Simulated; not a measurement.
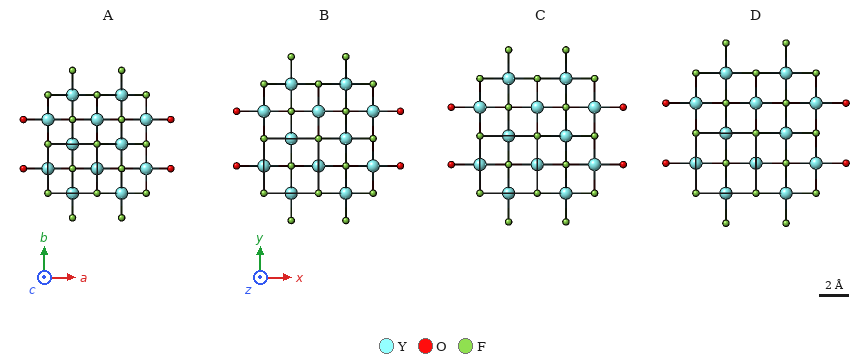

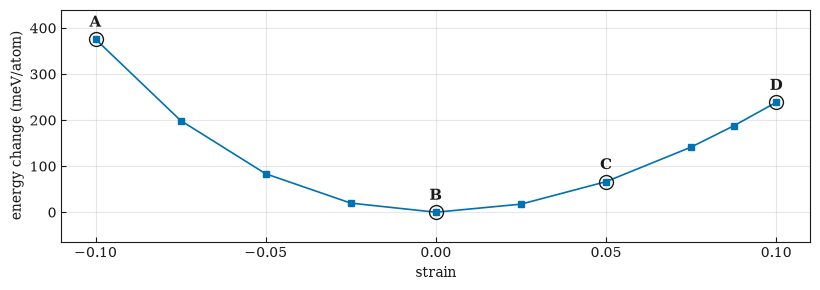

Energy scan for a crystal of YOF (P4/nmm), in which the cell is strained equally along x and y, with the atoms kept at their fractional coordinates. x, y and z are the Cartesian axes of the input. The lettered frames are marked on the plot. Style: ball-and-stick. Shown: the cell of the calculation, repeated 2 × 2 × 1 with one cell outlined, along the c axis.

All numbers below come from DFT PBE, scalar-relativistic, plane waves, PAW. Settings: plane-wave cutoff 420 eV; k-point mesh 6 × 6 × 4; occupations gaussian; smearing width 0.05 eV; no spin polarisation. Energies (free energies at the smearing named) are counted from the relaxed crystal.

Question: What does the scan show?

Answer: The lowest computed point lies at the strain 0.00 (0 meV/atom). The distortion keeps the space group P4/nmm. At the strain −0.10 the cell of the drawing goes a 3.860 → 3.474 Å, b 3.860 → 3.474 Å.

Cost: 10 of the runs behind this (PBE single point; inputs of 6 atoms) took 1.7 to 2.8 s of wall time each (median 2.3 s), on one thread of Intel Xeon 6975P-C (Granite Rapids). The hosts were shared, and the program was a development build.
